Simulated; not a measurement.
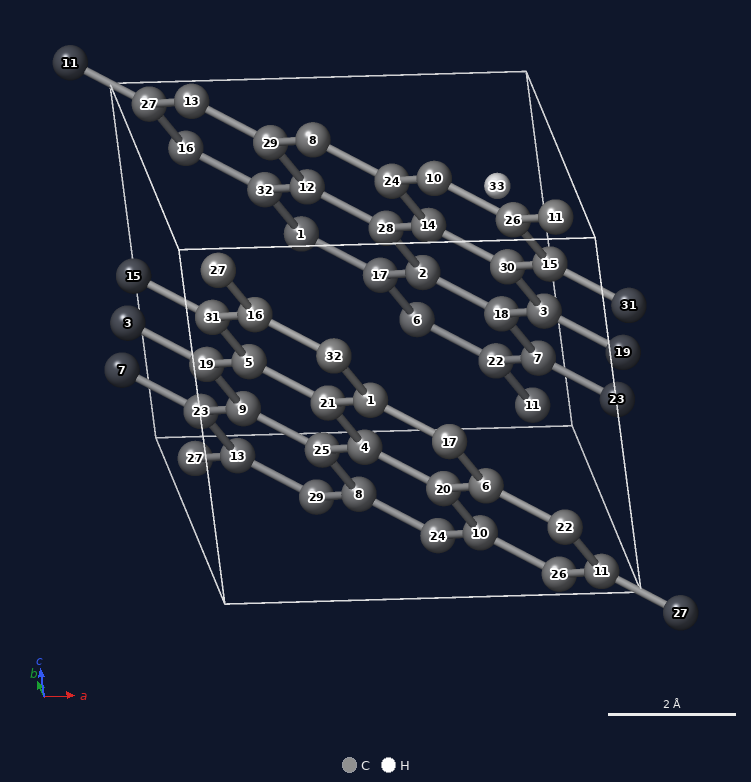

Fig. 1: The starting structure (ball-and-stick view of the cell of the calculation, seen at an oblique angle; neighbours outside the cell are drawn fainter; atoms are numbered from 1 in the order of the input).

# Geometry relaxation of C$_{32}$H (part 1 of 3)

C$_{32}$H (defect cell, 33 atoms in the cell), computed with DFT PBE+D3(BJ), scalar-relativistic, plane waves, PAW, spin-polarised.

The structure derives from a Materials Project entry. It belongs to a series of runs on one base structure; here: H interstitial, charge +0, atoms relaxed. Figures and captions count atoms from 1; the log counts them from 0 in places.

## What the program printed
```
Engine: dft, x86_64-unknown-linux-gnu
Pseudopotentials: kind: paw
Pseudopotential: C, paw, valence charge 4, recommended cutoff 420 eV (normal), C.paw
Pseudopotential: H, paw, valence charge 1, recommended cutoff 420 eV (normal), H.paw
Functional definition: PBE
  parameter kappa = 0.804
  parameter beta = 0.06672455060314922
  exchange = pbe_x(kappa = kappa, mu = beta*pi^2/3)
  correlation = pbe_c(beta = beta)
Crystal: 33 atoms, lattice volume = 284.053 Å³
Basis set: ecut = 420 eV, 5517 PW (Γ), exchange–correlation on 90×90×90 points (8 copies of the dense FFT grid, shifted against one another)
Bands: 98, of which v1, the nominal top of the filled ones, is band 65 counted from 1 (64 counted from 0)
Symmetry: 1 space group operations
Space group: P1 (ITA 1), of the structure as read, at distance tolerance 6.6e-5 Å
Magnetic group: BNS 1.1 (UNI 1), of the structure as read, at distance tolerance 6.6e-5 Å
k-points: 4 of 8 (time reversal used)
Non-local potential: C, projectors of the file, l = 0: 2, l = 1: 2, l = 2: 1
Non-local potential: H, projectors of the file, l = 0: 2, l = 1: 1
PAW form: soft (Blöchl's): semilocal exchange-correlation on the pseudo side does not see the compensation charge
PAW one-centre angular grid: C, 110 points (default); XC on 64 Gauss nodes
PAW one-centre angular grid: H, 110 points (default); XC on 64 Gauss nodes
Starting moments: Σ|m| = 1 μB on 1 of 33 sites
Initial wavefunctions: pseudopotential atomic-orbital guess
Functional: x = pbe(κ = 0.804, μ = 0.2195149727645171), c = pbe(β = 0.06672455060314922)
SCF iter   1: F=—  HF=-8064.028916 eV  |F-HF|=—  |Δ(HF+E_count)|=         —  Δρ=6.60e-2 (↑6.60e-2 ↓6.44e-2)  dr2=4.26e1  dr2_m=8.87e-2  M=1.000 μB ∫|m|=1.031 μB  β_m=0.30  ethr=3.10e-3  ⟨swp⟩=6.2  Hψ=3462  notcnv=0  defer=69
preconditioner: auto → Resta (q_TF=auto, 2.392 Å⁻¹)  ε∞=3.4  [insulator: Δε(μ)=0.149 eV  Ē_g=16.261 eV  σ=0.020 eV  W_gap=1.00  n_scr=74 (ndim 8)  ℏωp=25.0 eV  f_vac=0.000  D(μ)=0.00/eV (n_scr^D=0)  ε∞_Penn≈3.4]
spin=Collinear: Resta preconditioning applied to the charge; magnetization (m = ρ↑ − ρ↓) channel mixes plain (no charge-response kernel on spin).
SCF iter   2: F=—  HF=-8055.833630 eV  |F-HF|=—  |Δ(HF+E_count)|=    8.20e0  Δρ=4.57e-2 (↑4.57e-2 ↓4.52e-2)  dr2=2.10e1  dr2_m=1.10e-2  M=1.000 μB ∫|m|=1.046 μB  β_m=0.30  ethr=3.10e-3  ⟨swp⟩=2.0  Hψ=1430  notcnv=0  defer=214
SCF iter   3: F=—  HF=-8047.666714 eV  |F-HF|=—  |Δ(HF+E_count)|=    8.17e0  Δρ=7.60e-3 (↑7.60e-3 ↓6.95e-3)  dr2=5.10e-1  dr2_m=7.41e-3  M=1.000 μB ∫|m|=1.047 μB  β_m=1.00  ethr=3.10e-3  ⟨swp⟩=3.1  Hψ=1198  notcnv=0  defer=214
SCF iter   4: F=—  HF=-8047.666928 eV  |F-HF|=—  |Δ(HF+E_count)|=   2.14e-4  Δρ=4.55e-3 (↑4.55e-3 ↓4.24e-3)  dr2=1.49e-1  dr2_m=1.28e-3  M=1.000 μB ∫|m|=1.074 μB  β_m=1.00  ethr=3.95e-4  ⟨swp⟩=3.0  Hψ=1298  notcnv=0  defer=213
SCF iter   5: F=—  HF=-8047.736026 eV  |F-HF|=—  |Δ(HF+E_count)|=   6.91e-2  Δρ=2.05e-3 (↑2.05e-3 ↓9.83e-4)  dr2=3.05e-2  dr2_m=1.36e-3  M=1.000 μB ∫|m|=1.094 μB  β_m=0.30  ethr=1.15e-4  ⟨swp⟩=2.9  Hψ=930  notcnv=0  defer=213
SCF iter   6: F=—  HF=-8047.741471 eV  |F-HF|=—  |Δ(HF+E_count)|=   5.44e-3  Δρ=8.10e-4 (↑8.10e-4 ↓7.34e-4)  dr2=3.64e-3  dr2_m=1.40e-4  M=1.000 μB ∫|m|=1.100 μB  β_m=1.00  ethr=2.36e-5  ⟨swp⟩=3.0  Hψ=1238  notcnv=0  defer=213
SCF iter   7: F=—  HF=-8047.743576 eV  |F-HF|=—  |Δ(HF+E_count)|=   2.11e-3  Δρ=5.31e-4 (↑5.31e-4 ↓3.87e-4)  dr2=1.92e-3  dr2_m=4.98e-5  M=1.000 μB ∫|m|=1.111 μB  β_m=0.30  ethr=2.82e-6  ⟨swp⟩=2.0  Hψ=1189  notcnv=0  defer=213
SCF iter   8: F=—  HF=-8047.744494 eV  |F-HF|=—  |Δ(HF+E_count)|=   9.18e-4  Δρ=1.89e-4 (↑1.89e-4 ↓1.31e-4)  dr2=1.33e-4  dr2_m=2.72e-5  M=1.000 μB ∫|m|=1.113 μB  β_m=1.00  ethr=1.49e-6  ⟨swp⟩=2.0  Hψ=1084  notcnv=0  defer=213
SCF iter   9: F=—  HF=-8047.744622 eV  |F-HF|=—  |Δ(HF+E_count)|=   1.28e-4  Δρ=5.93e-5 (↑5.93e-5 ↓4.97e-5)  dr2=9.30e-6  dr2_m=5.18e-6  M=1.000 μB ∫|m|=1.119 μB  β_m=1.00  ethr=1.03e-7  ⟨swp⟩=2.0  Hψ=927  notcnv=0  defer=213
SCF iter  10: F=—  HF=-8047.744656 eV  |F-HF|=—  |Δ(HF+E_count)|=   3.37e-5  Δρ=2.73e-5 (↑2.41e-5 ↓2.73e-5)  dr2=1.27e-6  dr2_m=1.30e-6  M=1.000 μB ∫|m|=1.122 μB  β_m=0.30  ethr=7.21e-9  ⟨swp⟩=29.9  Hψ=9275  notcnv=0
Mixer restart at iter 10: flushing history
spin-set hold released at iteration 10 (site moments contracting): the magnetisation degrees of freedom join the quasi-Newton model from the next iteration; the mixer history was flushed
SCF iter  11: F=—  HF=-8047.744667 eV  |F-HF|=—  |Δ(HF+E_count)|=   1.10e-5  Δρ=2.26e-5 (↑2.14e-5 ↓2.26e-5)  dr2=6.40e-7  dr2_m=1.03e-6  M=1.000 μB ∫|m|=1.123 μB  β_m=0.65  ethr=9.81e-10  ⟨swp⟩=8.4  Hψ=4483  notcnv=0
SCF iter  12: F=—  HF=-8047.744680 eV  |F-HF|=—  |Δ(HF+E_count)|=   1.30e-5  Δρ=1.05e-5 (↑8.80e-6 ↓1.05e-5)  dr2=2.80e-8  dr2_m=2.38e-7  M=1.000 μB ∫|m|=1.125 μB  β_m=0.82  ethr=4.96e-10  ⟨swp⟩=10.2  Hψ=5366  notcnv=0
SCF iter  13: F=-8047.744681 eV  HF=-8047.744681 eV  |F-HF|=1.47e-8  |Δ(HF+E_count)|=   4.60e-7  Δρ=5.79e-6 (↑5.79e-6 ↓2.82e-6)  dr2=4.29e-8  dr2_m=4.38e-8  M=1.000 μB ∫|m|=1.126 μB  ethr=2.17e-11  ⟨swp⟩=8.0  Hψ=4267  notcnv=0
SCF 1 converged in 13 iterations: F = -8047.744681 eV  dr2 = 4.29e-8
  greatest PAW one-centre occupation: 0.676 electrons in one spin orbital (limit 2), on the C atom at site 13 (counted from 0), in its partial waves of l = 0
relax step   1: F+E_penalty+E_count = -8047.74468057 eV  Δ(F+E_penalty+E_count) = +0.000e0 eV  max|allowed force component| = 1.081e0 eV/Å  Δτ_max = 0.0000 Å  (13 SCF iters, dr2 threshold 1.00e-5 eV, accepted)
Initial density: handed on by an earlier stage of this run
Starting moments: Σ|m| = 1 μB on 1 of 33 sites; this step starts from the density that it was given
Initial wavefunctions: those handed on with the density
iter 1 solved again at ethr=1.13e-4 eV; its pass at ethr=3.10e-3 eV (dr2=1.46e-1 eV) is discarded
SCF iter   1: F=—  HF=-8048.019945 eV  |F-HF|=—  |Δ(HF+E_count)|=         —  Δρ=4.74e-3 (↑4.35e-3 ↓4.74e-3)  dr2=1.45e-1  dr2_m=7.60e-3  M=1.000 μB ∫|m|=1.173 μB  β_m=0.30  ethr=1.13e-4  ⟨swp⟩=2.0  Hψ=2800  notcnv=0  defer=212
preconditioner: auto → Resta (q_TF=auto, 2.392 Å⁻¹)  ε∞=3.6  [insulator: Δε(μ)=0.670 eV  Ē_g=15.594 eV  σ=0.020 eV  W_gap=1.00  n_scr=74 (ndim 8)  ℏωp=25.0 eV  f_vac=0.002  D(μ)=0.00/eV (n_scr^D=0)  ε∞_Penn≈3.6]
spin=Collinear: Resta preconditioning applied to the charge; magnetization (m = ρ↑ − ρ↓) channel mixes plain (no charge-response kernel on spin).
SCF iter   2: F=—  HF=-8048.012159 eV  |F-HF|=—  |Δ(HF+E_count)|=   7.79e-3  Δρ=3.39e-3 (↑2.92e-3 ↓3.39e-3)  dr2=5.96e-2  dr2_m=4.63e-3  M=1.000 μB ∫|m|=1.183 μB  β_m=0.59  ethr=1.12e-4  ⟨swp⟩=2.0  Hψ=735  notcnv=0  defer=212
SCF iter   3: F=—  HF=-8048.019735 eV  |F-HF|=—  |Δ(HF+E_count)|=   7.58e-3  Δρ=6.64e-4 (↑5.17e-4 ↓6.64e-4)  dr2=8.26e-4  dr2_m=5.92e-4  M=1.000 μB ∫|m|=1.213 μB  β_m=0.68  ethr=4.62e-5  ⟨swp⟩=2.5  Hψ=1141  notcnv=0  defer=212
SCF iter   4: F=—  HF=-8048.021463 eV  |F-HF|=—  |Δ(HF+E_count)|=   1.73e-3  Δρ=2.62e-4 (↑2.20e-4 ↓2.62e-4)  dr2=1.04e-4  dr2_m=1.25e-4  M=1.000 μB ∫|m|=1.231 μB  β_m=0.84  ethr=6.40e-7  ⟨swp⟩=2.8  Hψ=1250  notcnv=0  defer=212
SCF iter   5: F=—  HF=-8048.021778 eV  |F-HF|=—  |Δ(HF+E_count)|=   3.15e-4  Δρ=8.53e-5 (↑8.53e-5 ↓6.94e-5)  dr2=1.97e-5  dr2_m=1.18e-5  M=1.000 μB ∫|m|=1.247 μB  β_m=0.86  ethr=8.09e-8  ⟨swp⟩=3.0  Hψ=1227  notcnv=0  defer=212
iter 6 did not close the SCF: its close was put off for a magnetic moment that had not settled (scf_convergence_deferred on its scf_iter line)
SCF iter   6: F=-8048.021800 eV  HF=-8048.021797 eV  |F-HF|=2.58e-6  |Δ(HF+E_count)|=   1.96e-5  Δρ=4.09e-5 (↑2.89e-5 ↓4.09e-5)  dr2=1.76e-6  dr2_m=2.84e-6  M=1.000 μB ∫|m|=1.253 μB  β_m=0.93  ethr=1.53e-8  ⟨swp⟩=21.1  Hψ=7340  notcnv=0
SCF iter   7: F=-8048.021803 eV  HF=-8048.021804 eV  |F-HF|=3.82e-7  |Δ(HF+E_count)|=   6.38e-6  Δρ=1.90e-5 (↑1.90e-5 ↓7.52e-6)  dr2=9.85e-7  dr2_m=3.34e-7  M=1.000 μB ∫|m|=1.258 μB  ethr=1.37e-9  ⟨swp⟩=9.0  Hψ=5451  notcnv=0
SCF 2 converged in 7 iterations: F = -8048.021803 eV  dr2 = 9.85e-7
[... from here on the iterations of each SCF are left out, up to the last one ...]
relax step   2: F+E_penalty+E_count = -8048.02180345 eV  Δ(F+E_penalty+E_count) = -2.771e-1 eV  max|allowed force component| = 1.323e0 eV/Å  Δτ_max = 0.1958 Å  (7 SCF iters, dr2 threshold 7.30e-5 eV, accepted)
preconditioner: auto → Resta (q_TF=auto, 2.392 Å⁻¹)  ε∞=3.6  [insulator: Δε(μ)=0.354 eV  Ē_g=15.615 eV  σ=0.020 eV  W_gap=1.00  n_scr=74 (ndim 8)  ℏωp=25.0 eV  f_vac=0.002  D(μ)=0.00/eV (n_scr^D=0)  ε∞_Penn≈3.6]
spin=Collinear: Resta preconditioning applied to the charge; magnetization (m = ρ↑ − ρ↓) channel mixes plain (no charge-response kernel on spin).
SCF 3 converged in 8 iterations: F = -8048.459048 eV  dr2 = 1.12e-7
relax step   3: F+E_penalty+E_count = -8048.45904824 eV  Δ(F+E_penalty+E_count) = -4.372e-1 eV  max|allowed force component| = 2.396e0 eV/Å  Δτ_max = 0.1951 Å  (8 SCF iters, dr2 threshold 1.00e-4 eV, accepted)
preconditioner: auto → Resta (q_TF=auto, 2.392 Å⁻¹)  ε∞=3.5  [insulator: Δε(μ)=0.280 eV  Ē_g=15.674 eV  σ=0.020 eV  W_gap=1.00  n_scr=74 (ndim 8)  ℏωp=25.0 eV  f_vac=0.004  D(μ)=0.00/eV (n_scr^D=0)  ε∞_Penn≈3.5]
spin=Collinear: Resta preconditioning applied to the charge; magnetization (m = ρ↑ − ρ↓) channel mixes plain (no charge-response kernel on spin).
SCF 4 converged in 8 iterations: F = -8049.037959 eV  dr2 = 2.13e-7
relax step   4: F+E_penalty+E_count = -8049.03795925 eV  Δ(F+E_penalty+E_count) = -5.789e-1 eV  max|allowed force component| = 2.155e0 eV/Å  Δτ_max = 0.1925 Å  (8 SCF iters, dr2 threshold 1.00e-4 eV, accepted)
preconditioner: auto → Resta (q_TF=auto, 2.392 Å⁻¹)  ε∞=3.6  [insulator: Δε(μ)=0.268 eV  Ē_g=15.655 eV  σ=0.020 eV  W_gap=1.00  n_scr=74 (ndim 8)  ℏωp=25.0 eV  f_vac=0.007  D(μ)=0.00/eV (n_scr^D=0)  ε∞_Penn≈3.6]
spin=Collinear: Resta preconditioning applied to the charge; magnetization (m = ρ↑ − ρ↓) channel mixes plain (no charge-response kernel on spin).
SCF 5 converged in 7 iterations: F = -8049.150814 eV  dr2 = 1.19e-7
relax step   5: F+E_penalty+E_count = -8049.15081350 eV  Δ(F+E_penalty+E_count) = -1.129e-1 eV  max|allowed force component| = 7.151e-1 eV/Å  Δτ_max = 0.1409 Å  (7 SCF iters, dr2 threshold 1.00e-4 eV, accepted)
preconditioner: auto → Resta (q_TF=auto, 2.392 Å⁻¹)  ε∞=3.6  [insulator: Δε(μ)=0.290 eV  Ē_g=15.662 eV  σ=0.020 eV  W_gap=1.00  n_scr=74 (ndim 8)  ℏωp=25.0 eV  f_vac=0.007  D(μ)=0.00/eV (n_scr^D=0)  ε∞_Penn≈3.6]
spin=Collinear: Resta preconditioning applied to the charge; magnetization (m = ρ↑ − ρ↓) channel mixes plain (no charge-response kernel on spin).
SCF 6 converged in 6 iterations: F = -8049.071052 eV  dr2 = 6.02e-7
relax step   6: F+E_penalty+E_count = -8049.07105188 eV  Δ(F+E_penalty+E_count) = +7.976e-2 eV  max|allowed force component| = 1.912e0 eV/Å  Δτ_max = 0.0494 Å  (6 SCF iters, dr2 threshold 5.63e-5 eV, rejected (line search))
preconditioner: auto → Resta (q_TF=auto, 2.392 Å⁻¹)  ε∞=3.6  [insulator: Δε(μ)=0.225 eV  Ē_g=15.664 eV  σ=0.020 eV  W_gap=1.00  n_scr=74 (ndim 8)  ℏωp=25.0 eV  f_vac=0.006  D(μ)=0.00/eV (n_scr^D=0)  ε∞_Penn≈3.6]
spin=Collinear: Resta preconditioning applied to the charge; magnetization (m = ρ↑ − ρ↓) channel mixes plain (no charge-response kernel on spin).
SCF 7 converged in 9 iterations: F = -8049.170648 eV  dr2 = 4.36e-10
relax step   7: F+E_penalty+E_count = -8049.17064850 eV  Δ(F+E_penalty+E_count) = -1.983e-2 eV  max|allowed force component| = 2.291e-1 eV/Å  Δτ_max = 0.0240 Å  (9 SCF iters, accepted)
preconditioner: auto → Resta (q_TF=auto, 2.392 Å⁻¹)  ε∞=3.6  [insulator: Δε(μ)=0.261 eV  Ē_g=15.663 eV  σ=0.020 eV  W_gap=1.00  n_scr=74 (ndim 8)  ℏωp=25.0 eV  f_vac=0.006  D(μ)=0.00/eV (n_scr^D=0)  ε∞_Penn≈3.6]
spin=Collinear: Resta preconditioning applied to the charge; magnetization (m = ρ↑ − ρ↓) channel mixes plain (no charge-response kernel on spin).
SCF 8 converged in 7 iterations: F = -8049.181339 eV  dr2 = 1.73e-8
relax step   8: F+E_penalty+E_count = -8049.18133886 eV  Δ(F+E_penalty+E_count) = -1.069e-2 eV  max|allowed force component| = 1.171e-2 eV/Å  Δτ_max = 0.0833 Å  (7 SCF iters, dr2 threshold 5.39e-6 eV, accepted)
iter 1 solved again at ethr=1.34e-11 eV; its pass at ethr=3.10e-3 eV (dr2=1.73e-8 eV) is discarded
SCF iter   1: F=—  HF=-8049.181339 eV  |F-HF|=—  |Δ(HF+E_count)|=         —  Δρ=1.26e-6 (↑1.01e-6 ↓1.26e-6)  dr2=1.73e-8  dr2_m=9.14e-10  M=1.000 μB ∫|m|=1.573 μB  β_m=0.30  ethr=1.34e-11  ⟨swp⟩=1.0  Hψ=1872  notcnv=0
preconditioner: auto → Resta (q_TF=auto, 2.392 Å⁻¹)  ε∞=3.6  [insulator: Δε(μ)=0.258 eV  Ē_g=15.660 eV  σ=0.020 eV  W_gap=1.00  n_scr=74 (ndim 8)  ℏωp=25.0 eV  f_vac=0.006  D(μ)=0.00/eV (n_scr^D=0)  ε∞_Penn≈3.6]
spin=Collinear: Resta preconditioning applied to the charge; magnetization (m = ρ↑ − ρ↓) channel mixes plain (no charge-response kernel on spin).
iter 2 did not close the SCF: its close was put off for a magnetic moment that had not settled (scf_convergence_deferred on its scf_iter line)
SCF iter   2: F=-8049.181339 eV  HF=-8049.181339 eV  |F-HF|=2.36e-9  |Δ(HF+E_count)|=  4.32e-10  Δρ=8.08e-7 (↑6.90e-7 ↓8.08e-7)  dr2=5.93e-9  dr2_m=6.38e-10  M=1.000 μB ∫|m|=1.573 μB  β_m=0.51  ethr=1.34e-11  ⟨swp⟩=7.0  Hψ=3463  notcnv=0
SCF iter   3: F=-8049.181339 eV  HF=-8049.181339 eV  |F-HF|=1.19e-9  |Δ(HF+E_count)|=   3.63e-9  Δρ=3.51e-7 (↑3.51e-7 ↓3.39e-7)  dr2=9.34e-10  dr2_m=1.84e-10  M=1.000 μB ∫|m|=1.573 μB  ethr=4.60e-12  ⟨swp⟩=5.9  Hψ=3684  notcnv=0
SCF 9 converged in 3 iterations: F = -8049.181339 eV  dr2 = 9.34e-10
relax step   9: F+E_penalty+E_count = -8049.18133887 eV  Δ(F+E_penalty+E_count) = -9.084e-9 eV  max|allowed force component| = 1.168e-2 eV/Å  Δτ_max = 0.0000 Å  (3 SCF iters, accepted)
```

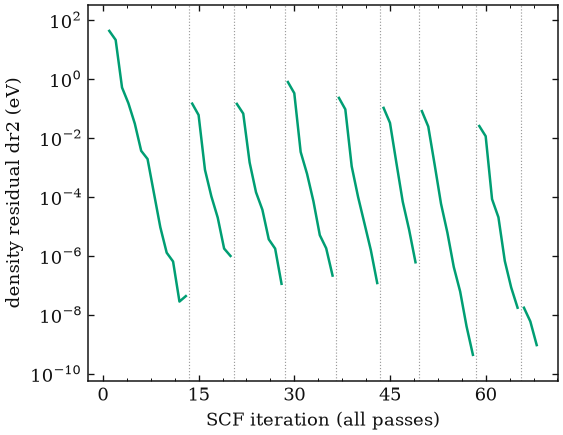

Fig. 2: Convergence of the self-consistent field: density residual dr2 against the SCF iteration. The dotted lines part the SCF passes of the relaxation: geometry steps, rejected trials and re-solves on a re-selected basis. The 9 passes take 3 to 13 iterations each, 68 in all.

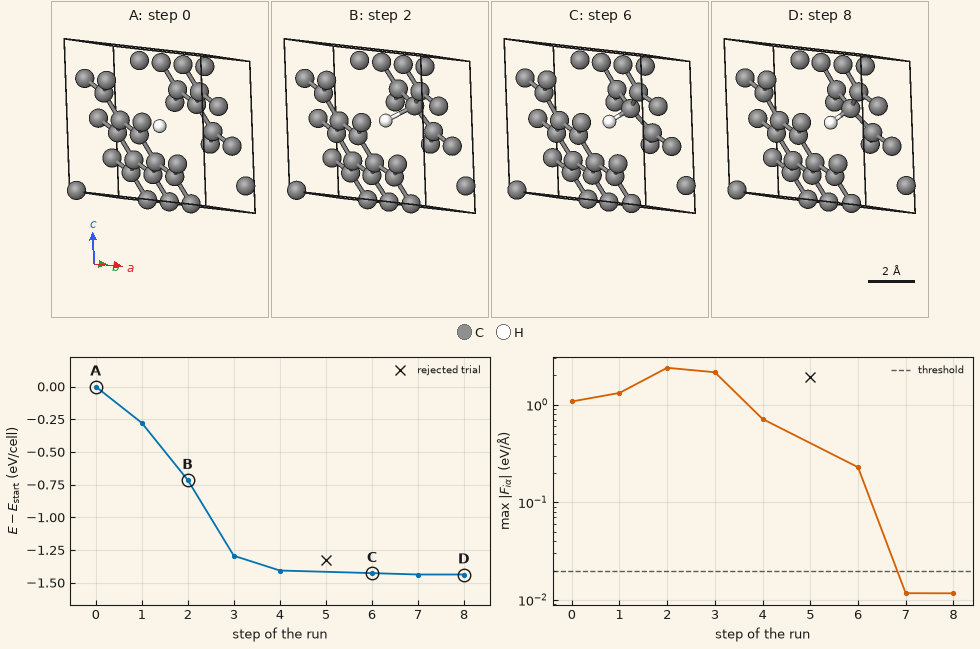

Fig. 3: Frames of the relaxation (ball-and-stick view of the cell of the calculation (origin shifted), seen at an oblique angle) above the curves, on which the letters mark them (the first geometry is step 0 here and step 1 in the log).

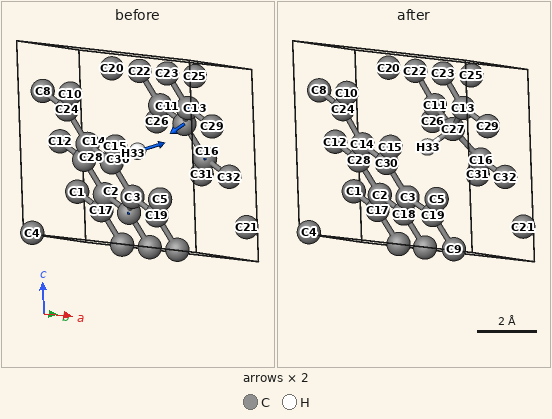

Fig. 4: Before (left) and after (right) the relaxation, at one scale (ball-and-stick view of the cell of the calculation (origin shifted), seen at an oblique angle). The blue arrows give the displacements, magnified 2 times. The largest move is that of H33, 0.50 Å. By element the largest moves are H 0.50 Å, C 0.33 Å. The lattice vectors keep their values. Distances before and after: C27–H33 1.922 → 1.119 Å, C11–C27 1.423 → 1.487 Å, C11–C22 1.423 → 1.404 Å, C12–C29 1.423 → 1.433 Å. New near contacts form: C27–H33 (1.92 → 1.12 Å). Among the angles that change: C11–C27–C13 120.0° → 116.1°. After 8 geometry steps the energy has fallen by 1.437 eV per cell of the calculation. Largest force component: 1.1 eV/Å at the start, 0.012 eV/Å at the end. The line search rejected the trial step at point 5 (counted from 0) and went back. (Atoms are counted from 1 in the order of the input.)

A run of the PBE+D3(BJ) relaxation behind this (33 atoms in its input) took 69 s (wall time) on 4 threads of Intel Xeon at 2.6 GHz (Ice Lake), with a peak memory of 0.93 GiB. The command was `dft run input.yaml --threads 4 --pin off --max-ram 8192MiB --backend cpu --events-out ev --progress --plain --runs-dir out`. The host was shared, and the program was a development build.
